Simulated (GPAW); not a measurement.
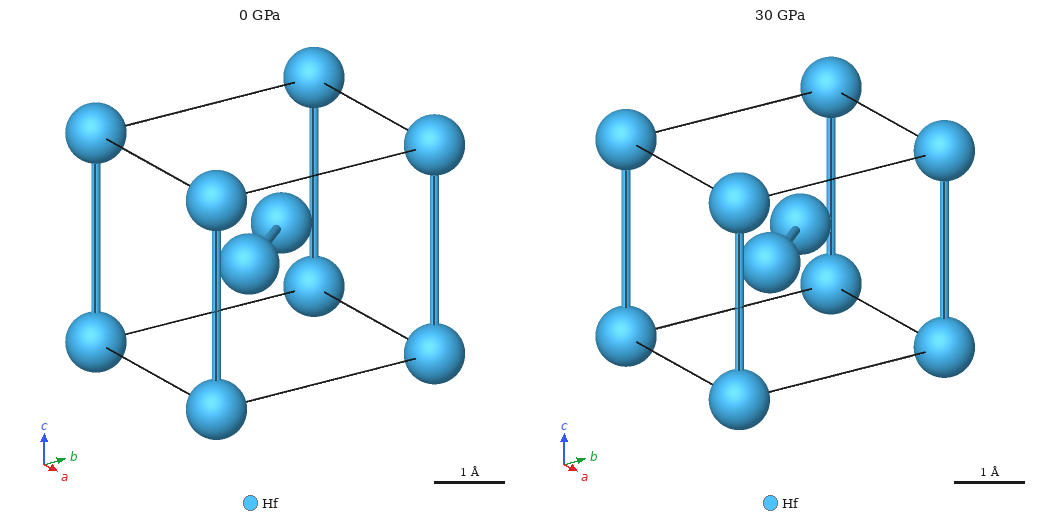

Hf, ω phase (AlB₂-like), space group P6/mmm (No. 191), relaxed (cell and atoms) under a series of hydrostatic pressures; the conventional cell is drawn at the lowest and the highest, to one scale (sticks follow a distance rule). The start was a structure listed in the Materials Project. This isn't the form of Hf at room conditions, which is hcp.

Alike in all runs: GPAW 26.7.0; functional PBEsol; potentials PAW data sets generated in the run's folder for this functional; cutoff 600 eV; k mesh 5 × 5 × 6 on the run's cell of 3 atoms; occupations fermi-dirac, width 0.05 eV; no spin polarisation; no spin-orbit coupling.

| pressure (GPa) | volume (Å³/atom) | a (Å) | c (Å) |
| --- | --- | --- | --- |
| 0.0 | 21.461 | 4.925 | 3.065 |
| 2.0 | 21.109 | 4.898 | 3.048 |
| 5.0 | ? | ? | ? |
| 10.0 | 19.904 | 4.801 | 2.992 |
| 20.1 | 18.759 | 4.706 | 2.934 |
| 30.0 | 17.854 | 4.631 | 2.884 |

**What equation of state do the given rows imply, and what volume does it predict for the missing row?**

The fit gives V0 = 21.47 Å³/atom, B0 = 116 GPa and B0′ = 3.7, which puts the volume at 5.0 GPa at 20.62 Å³/atom. The run gave volume 20.622 Å³/atom; a 4.859 Å; c 3.025 Å.

**Which axis yields most up to 30 GPa?**

The axes shrink nearly alike: a −6.0 %, c −5.9 %, against −16.8 % in volume.

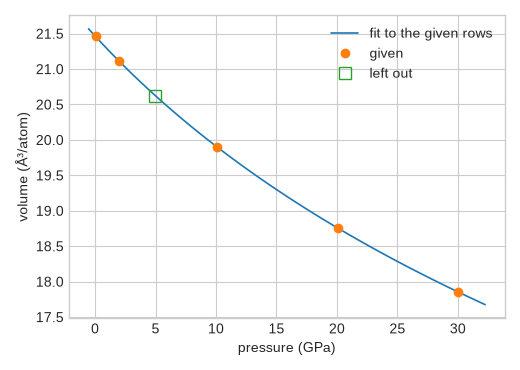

Volume against pressure, with the fit. The structure was kept in its own symmetry, so a change to another phase within this range wouldn't be seen.

Caveat: the grids may change between steps; spin-orbit coupling is left out, which matters for Hf, if less for volumes and forces than for levels.

Cost: 6 timed runs behind this (PBEsol cell relaxation; inputs of 3 atoms) took 63 s to 2.2 min of wall time each (median 98 s), on one thread of Intel Xeon Platinum 8488C (Sapphire Rapids). The hosts were shared, so the times are rough.
